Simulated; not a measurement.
Ta3N5: single-point calculation (part 1 of 2)

System: Ta3N5 (Cmcm, 16 atoms in the cell).
Method: Hartree-Fock, plane waves, PAW, no spin polarisation.

The structure derives from an entry of the Crystallography Open Database. The geometry comes from this level: r2SCAN. Figures and captions count atoms from 1; the log counts them from 0 in places.

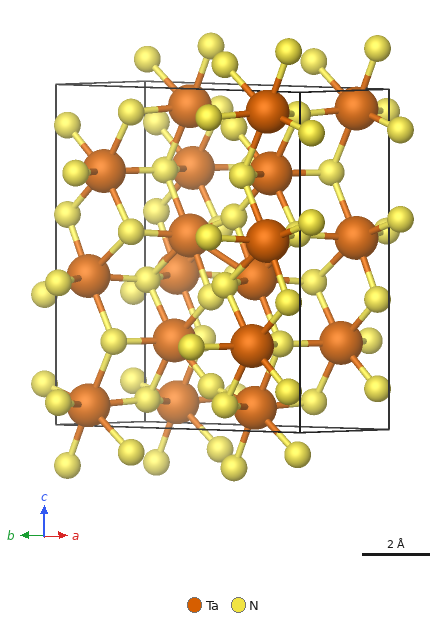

*The structure as given in the input (ball-and-stick view of the cell 2 times as large as that of the calculation, set on its symmetry axes, seen at an oblique angle; bonded neighbours outside the cell are drawn too).*

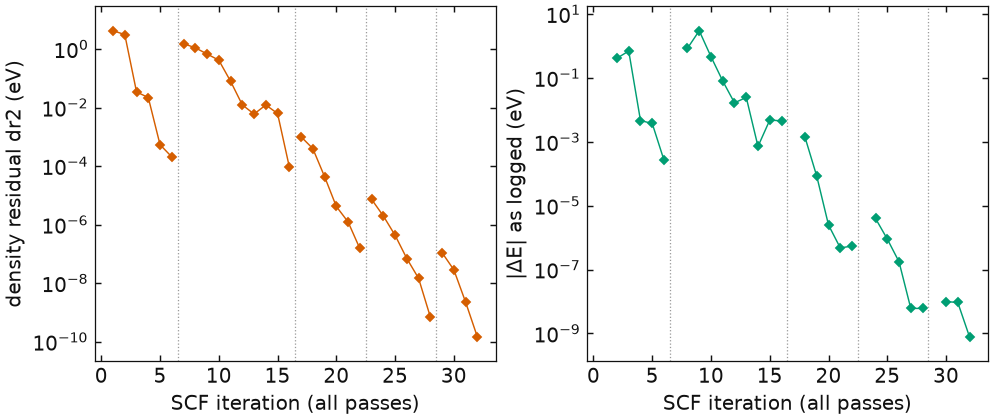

*Convergence of the self-consistent field: density residual dr2 and size of the energy change against the SCF iteration. The run starts with a semilocal functional; after that each stretch between dotted lines is one SCF of the hybrid functional between two exact rebuilds of the exchange operator by the outer loop. Early passes are stopped at a loose threshold.*

The 5 passes take 4 to 10 iterations each, 32 in all.

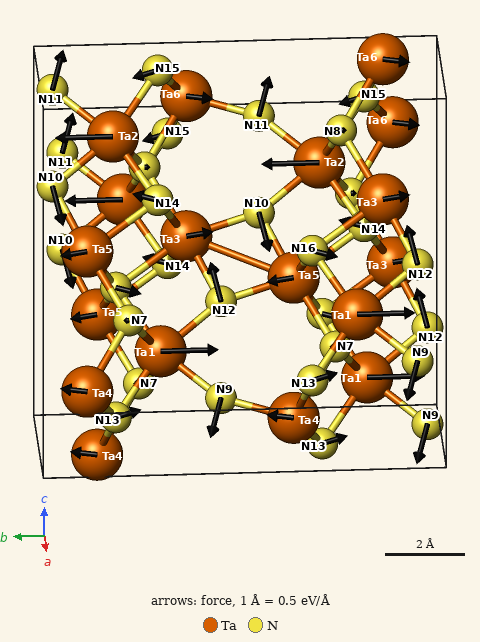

*Forces on the atoms as black arrows (ball-and-stick view of the cell 2 times as large as that of the calculation, set on its symmetry axes, seen at an oblique angle; atoms are numbered from 1 in the order of the input).*

The largest act on Ta1, Ta2 (0.74 eV/Å); N9, N10, N11, N12 (0.58 eV/Å); Ta3, Ta4, Ta5, Ta6 (0.35 eV/Å); N13, N14, N15, N16 (0.34 eV/Å). The geometry is not a stationary point of this energy.

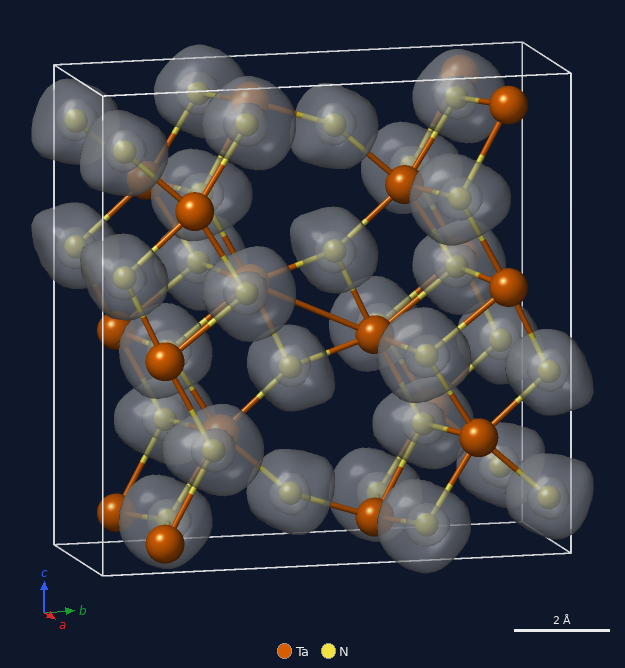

*Isosurface of the electron localisation function at 0.7 (grey), seen slightly off an axis. Core shells and regions of very low density are left out. Sticks mark near contacts. The outline is the cell set on symmetry axes.*

Along the contacts the grid gives the following. Ta–N (1.95 Å): the ELF is about 0.30 at the midpoint. Ta–Ta (3.00 Å): the ELF is about 0.20 at the midpoint. The plotted fields are those of the smooth pseudo-waves, so they aren't physical inside the PAW spheres.

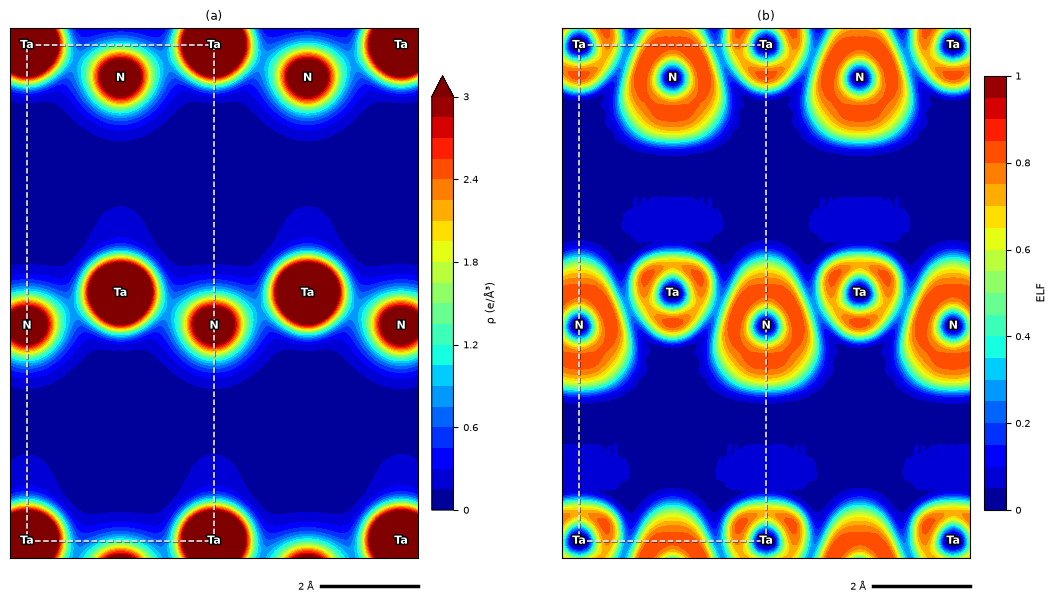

*(a) valence pseudo-density; (b) electron localisation function on the (001) plane of the conventional cell.*

The section cuts through Ta and N sites. Ta–N (2.05 Å): ρ is about 0.85 e/Å³ halfway; the ELF is about 0.30 at the midpoint. Away from the nuclei the density in this plane falls to 0.007 e/Å³ at its lowest. The strong features right at Ta lie inside the PAW spheres (semicore, d or f shells) and say nothing about bonding.

These pictures come from the run below.

**The input**
```yaml
crystal:
  lattice:
    - [1.936181376, -5.1301630541, 0.0]
    - [1.936181376, 5.1301630541, 0.0]
    - [0.0, 0.0, 10.2972280335]
  atoms:
    - { symbol: Ta, position: [0.8032532813, 0.1967467187, 0.25] }
    - { symbol: Ta, position: [0.1967467187, 0.8032532813, 0.75] }
    - { symbol: Ta, position: [0.8666648803, 0.1333351197, 0.5599947404] }
    - { symbol: Ta, position: [0.1333351197, 0.8666648803, 0.0599947404] }
    - { symbol: Ta, position: [0.1333351197, 0.8666648803, 0.4400052596] }
    - { symbol: Ta, position: [0.8666648803, 0.1333351197, 0.9400052596] }
    - { symbol: "N", position: [0.2369586179, 0.7630413821, 0.25] }
    - { symbol: "N", position: [0.7630413821, 0.2369586179, 0.75] }
    - { symbol: "N", position: [0.9530138634, 0.0469861366, 0.1187350852] }
    - { symbol: "N", position: [0.0469861366, 0.9530138634, 0.6187350852] }
    - { symbol: "N", position: [0.0469861366, 0.9530138634, 0.8812649148] }
    - { symbol: "N", position: [0.9530138634, 0.0469861366, 0.3812649148] }
    - { symbol: "N", position: [0.6920968297, 0.3079031703, 0.0740770239] }
    - { symbol: "N", position: [0.3079031703, 0.6920968297, 0.5740770239] }
    - { symbol: "N", position: [0.3079031703, 0.6920968297, 0.9259229761] }
    - { symbol: "N", position: [0.6920968297, 0.3079031703, 0.4259229761] }
kpoints:
  mp_grid: { grid: [4, 4, 2] }
  band_path:
    path:
      - [0.0, 0.0, 0.0]
      - [-0.5, 0.5, 0.0]
      - [-0.2856098175, 0.7143901825, 0.0]
      - [0.2856098175, 0.2856098175, 0.0]
      - [0.0, 0.0, 0.5]
      - [0.2856098175, 0.2856098175, 0.5]
      - [-0.2856098175, 0.7143901825, 0.5]
      - [-0.5, 0.5, 0.5]
      - [0.0, 0.5, 0.0]
      - [0.140625, 0.140625, 0.0]
      - [-0.3, 0.3, 0.0]
    npoints: 1
hamiltonian:
  xc: hf
scf:
  occupations: { method: fixed }
  n_extra_bands: 8
output:
  forces: true
  stress: true
  eigenvalues: true
  write_density: true
  write_potential: true
  elf: true
  volumetric_format: npy
```

Command:
```bash
dft run input.yaml --threads 8 --pin off --max-ram 20275MiB --backend cpu --events-out ev --progress --plain --runs-dir out
```

**The program's output**
```
Warning: output.stress: scf.convergence.dr2_threshold = 1e-7 eV (the SCF's general default) is looser than the 1.6e-9 eV advised for a printed stress (1e-10 eV for each atom of the cell: 16). What an SCF threshold leaves in a stress goes as its square root, and in the free energy as the threshold itself, and one threshold admits the most on a small cell: of the crystals measured, under no hybrid functional and no lock of the moments, on runs that ended without the residual-converged pass, on stresses that held no estimate of that error, the worst erred by over 100 MPa in a component at 1e-7 eV an atom and by under 5 at 1e-10. Set scf.convergence.dr2_threshold to 1.6e-9 eV or tighter. The threshold is an SCF's pass mark: one that does not reach it within its budget of iterations ends unconverged, or closes short of it on a stop that the run arms, and scf.convergence.dr2_threshold's page says what that costs each kind of run
Warning: output.stress: scf.exx.energy_threshold = 1e-6 eV is looser than the 1.6e-7 eV advised for a stress under a hybrid functional (1e-8 eV for each atom of the cell: 16). Every SCF of the exchange loop can meet its threshold on dr2 while the loop round them stops early: no threshold on dr2 bounds what that leaves in the stress. Set scf.exx.energy_threshold to 1.6e-7 eV or tighter. The threshold is the loop's pass mark: a loop that does not reach it within its budget of cycles ends unconverged, and scf.exx.energy_threshold's page has the law
scf.n_extra_bands = 8 over 64 filled bands (N_el = 128.0): the run solves 72 bands
Engine: dft, aarch64-unknown-linux-gnu
Pseudopotentials: kind: paw
Pseudopotential: Ta, paw, valence charge 13, recommended cutoff 420 eV (normal), Ta.paw
Pseudopotential: N, paw, valence charge 5, recommended cutoff 420 eV (normal), N.paw
Functional definition: HF
  exchange = exact_x
  correlation = 0
davidson cushion auto → on  (no smearing: the cushion is to keep the highest requested band from converging to the state above it; pin scf.eigensolver.cushion to override)
Crystal: 16 atoms, lattice volume = 204.563 Å³
Basis set: ecut = 420 eV, 4005 PW (Γ)
Bands: 72, of which v1, the nominal top of the filled ones, is band 64 counted from 1 (63 counted from 0)
Symmetry: 8 space group operations
Space group: Cmcm (ITA 63), of the structure as read, at distance tolerance 5.9e-5 Å
k-points: 14 of 32
Non-local potential: Ta, projectors of the file, l = 0: 3, l = 1: 2, l = 2: 2, l = 3: 1
Non-local potential: N, projectors of the file, l = 0: 2, l = 1: 2, l = 2: 1
PAW form: soft (Blöchl's): semilocal exchange-correlation on the pseudo side does not see the compensation charge
PAW frozen core: Ta, regenerated for the run's functional, and the local potential with it (the file was generated under x = pbe(κ = 0.804, μ = 0.2195149727645171), c = pbe(β = 0.06672455060314922))
PAW frozen core: N, regenerated for the run's functional, and the local potential with it (the file was generated under x = pbe(κ = 0.804, μ = 0.2195149727645171), c = pbe(β = 0.06672455060314922))
PAW one-centre angular grid: Ta, 590 points (default); XC on 64 Gauss nodes
PAW one-centre angular grid: N, 110 points (default); XC on 64 Gauss nodes
Initial density: superposition of atomic densities (neutral atoms: chi_scale 0, normalization atom), corrected by the library's trained network
Initial wavefunctions: pseudopotential atomic-orbital guess
Functional: x = pbe(κ = 0.804, μ = 0.2195149727645171), c = none, warm-up for x = 0 pbe(κ = 0.804, μ = 0.2195149727645171) + 1 exact, c = none
SCF iter   1: F=—  HF=-62664.273057 eV  |F-HF|=—  |Δ(HF+E_count)|=         —  Δρ=4.11e-2  dr2=4.21e0  ethr=1.77e-3  ⟨swp⟩=5.9  Hψ=4407  notcnv=0
preconditioner: auto → none  [insulator: Δε(μ)=2.164 eV  Ē_g=9.110 eV  n_scr=56 (ndim 8)  ℏωp=23.2 eV  f_vac=0.061]
SCF iter   2: F=—  HF=-62663.857598 eV  |F-HF|=—  |Δ(HF+E_count)|=   4.15e-1  Δρ=3.73e-2  dr2=3.11e0  ethr=1.77e-3  ⟨swp⟩=4.0  Hψ=3364  notcnv=0
iter 3 solved again at ethr=2.42e-5 eV; its pass at ethr=1.77e-3 eV (dr2=3.09e-2 eV) is discarded
SCF iter   3: F=—  HF=-62663.160710 eV  |F-HF|=—  |Δ(HF+E_count)|=   6.97e-1  Δρ=4.37e-3  dr2=3.41e-2  ethr=2.42e-5  ⟨swp⟩=3.9  Hψ=5585  notcnv=0
SCF iter   4: F=—  HF=-62663.156081 eV  |F-HF|=—  |Δ(HF+E_count)|=   4.63e-3  Δρ=3.05e-3  dr2=2.19e-2  ethr=2.42e-5  ⟨swp⟩=3.9  Hψ=2840  notcnv=0
SCF iter   5: F=—  HF=-62663.152336 eV  |F-HF|=—  |Δ(HF+E_count)|=   3.75e-3  Δρ=6.90e-4  dr2=5.36e-4  ethr=1.71e-5  ⟨swp⟩=3.0  Hψ=2539  notcnv=0
SCF iter   6: F=-62663.152440 eV  HF=-62663.152602 eV  |F-HF|=1.62e-4  |Δ(HF+E_count)|=   2.66e-4  Δρ=2.70e-4  dr2=2.05e-4  ethr=4.19e-7  ⟨swp⟩=4.0  Hψ=3301  notcnv=0
SCF 1 stopped early in 6 iterations: F = -62663.152440 eV  dr2 = 2.05e-4
  greatest PAW one-centre occupation: 0.995 electrons in one spin orbital (limit 2), on the Ta atom at site 5 (counted from 0), in its partial waves of l = 0
Initial density: handed on by an earlier stage of this run
Initial wavefunctions: those handed on with the density
Functional: x = 0 pbe(κ = 0.804, μ = 0.2195149727645171) + 1 exact, c = none
Frozen-core exchange: fock
SCF iter   1: F=—  HF=-62625.602957 eV  |F-HF|=—  |Δ(HF+E_count)|=         —  Δρ=2.70e-2  dr2=1.52e0  ethr=1.60e-6  ⟨swp⟩=7.0  Hψ=6149  notcnv=0
preconditioner: auto → none  [insulator: Δε(μ)=8.879 eV  Ē_g=19.142 eV  n_scr=56 (ndim 8)  ℏωp=23.2 eV  f_vac=0.062]
SCF iter   2: F=—  HF=-62624.752724 eV  |F-HF|=—  |Δ(HF+E_count)|=   8.50e-1  Δρ=1.02e-2  dr2=1.10e0  ethr=1.60e-6  ⟨swp⟩=5.1  Hψ=4764  notcnv=0
SCF iter   3: F=—  HF=-62627.767642 eV  |F-HF|=—  |Δ(HF+E_count)|=    3.01e0  Δρ=1.31e-2  dr2=6.76e-1  ethr=1.60e-6  ⟨swp⟩=6.0  Hψ=5219  notcnv=0
SCF iter   4: F=—  HF=-62628.231003 eV  |F-HF|=—  |Δ(HF+E_count)|=   4.63e-1  Δρ=1.16e-2  dr2=4.15e-1  ethr=1.60e-6  ⟨swp⟩=5.0  Hψ=4644  notcnv=0
SCF iter   5: F=—  HF=-62628.151022 eV  |F-HF|=—  |Δ(HF+E_count)|=   8.00e-2  Δρ=5.53e-3  dr2=7.92e-2  ethr=1.60e-6  ⟨swp⟩=5.0  Hψ=4527  notcnv=0
SCF iter   6: F=—  HF=-62628.167609 eV  |F-HF|=—  |Δ(HF+E_count)|=   1.66e-2  Δρ=1.46e-3  dr2=1.23e-2  ethr=1.60e-6  ⟨swp⟩=5.0  Hψ=3942  notcnv=0
SCF iter   7: F=—  HF=-62628.192247 eV  |F-HF|=—  |Δ(HF+E_count)|=   2.46e-2  Δρ=1.44e-3  dr2=5.98e-3  ethr=1.60e-6  ⟨swp⟩=4.7  Hψ=3739  notcnv=0
SCF iter   8: F=—  HF=-62628.191529 eV  |F-HF|=—  |Δ(HF+E_count)|=   7.18e-4  Δρ=2.32e-3  dr2=1.22e-2  ethr=1.60e-6  ⟨swp⟩=4.3  Hψ=3463  notcnv=0
SCF iter   9: F=—  HF=-62628.186751 eV  |F-HF|=—  |Δ(HF+E_count)|=   4.78e-3  Δρ=1.46e-3  dr2=6.26e-3  ethr=1.60e-6  ⟨swp⟩=3.4  Hψ=2900  notcnv=0
SCF iter  10: F=-62628.191241 eV  HF=-62628.191295 eV  |F-HF|=5.37e-5  |Δ(HF+E_count)|=   4.54e-3  Δρ=1.81e-4  dr2=9.38e-5  ethr=1.60e-6  ⟨swp⟩=4.1  Hψ=3399  notcnv=0
SCF 2 stopped early in 10 iterations: F = -62628.191241 eV  dr2 = 9.38e-5
  Residual-converged pass: ⟨swp⟩=4.2  Hψ=3655  notcnv=0  max |occ|·‖R‖ = 5.9e-6 eV (tolerance 6.7e-6 eV)  dr2=9.35e-5  dr2_onsite=3.01e-6  max |Δocc| = 0.0e0
  greatest PAW one-centre occupation: 1.002 electrons in one spin orbital (limit 2), on the Ta atom at site 1 (counted from 0), in its partial waves of l = 1
hybrid outer 1: dexx = +6.711e0 eV, tail = 2.22e-2 eV
Frozen-core exchange: fock
SCF iter   1: F=—  HF=-62628.122725 eV  |F-HF|=—  |Δ(HF+E_count)|=         —  Δρ=9.12e-4  dr2=1.00e-3  ethr=8.68e-5  ⟨swp⟩=3.1  Hψ=2738  notcnv=0
preconditioner: auto → none  [insulator: Δε(μ)=9.322 eV  Ē_g=19.110 eV  n_scr=56 (ndim 8)  ℏωp=23.2 eV  f_vac=0.063]
SCF iter   2: F=—  HF=-62628.124113 eV  |F-HF|=—  |Δ(HF+E_count)|=   1.39e-3  Δρ=6.24e-4  dr2=3.95e-4  ethr=5.20e-7  ⟨swp⟩=4.3  Hψ=3267  notcnv=0
SCF iter   3: F=—  HF=-62628.124197 eV  |F-HF|=—  |Δ(HF+E_count)|=   8.36e-5  Δρ=1.37e-4  dr2=4.35e-5  ethr=2.47e-7  ⟨swp⟩=4.2  Hψ=3390  notcnv=0
SCF iter   4: F=—  HF=-62628.124199 eV  |F-HF|=—  |Δ(HF+E_count)|=   2.48e-6  Δρ=4.71e-5  dr2=4.15e-6  ethr=2.26e-8  ⟨swp⟩=5.0  Hψ=3279  notcnv=0  defer=1
SCF iter   5: F=—  HF=-62628.124199 eV  |F-HF|=—  |Δ(HF+E_count)|=   4.76e-7  Δρ=2.49e-5  dr2=1.23e-6  ethr=2.55e-9  ⟨swp⟩=5.7  Hψ=3103  notcnv=0  defer=1
SCF iter   6: F=-62628.124198 eV  HF=-62628.124198 eV  |F-HF|=1.23e-7  |Δ(HF+E_count)|=   5.41e-7  Δρ=8.54e-6  dr2=1.52e-7  ethr=7.80e-10  ⟨swp⟩=5.4  Hψ=2641  notcnv=0  defer=14
SCF 3 stopped early in 6 iterations: F = -62628.124198 eV  dr2 = 1.52e-7
  Residual-converged pass: ⟨swp⟩=3.0  Hψ=2563  notcnv=0  max |occ|·‖R‖ = 6.1e-6 eV (tolerance 6.7e-6 eV)  dr2=1.52e-7  dr2_onsite=8.55e-9  max |Δocc| = 0.0e0
hybrid outer 2: dexx = +3.481e-3 eV, tail = 1.10e-4 eV, Δε = 4.05e-2 eV (about 3.58e-3 eV left of the loop's levels), ΔF = 4.87e-2 eV/Å (tail 2.15e-2)
Frozen-core exchange: fock
```

The run behind this (16 atoms in its input) took 2.4 min of wall time on 8 threads of Arm Neoverse V2, with a peak memory of 4.3 GiB. The host was shared, and the program was a development build.
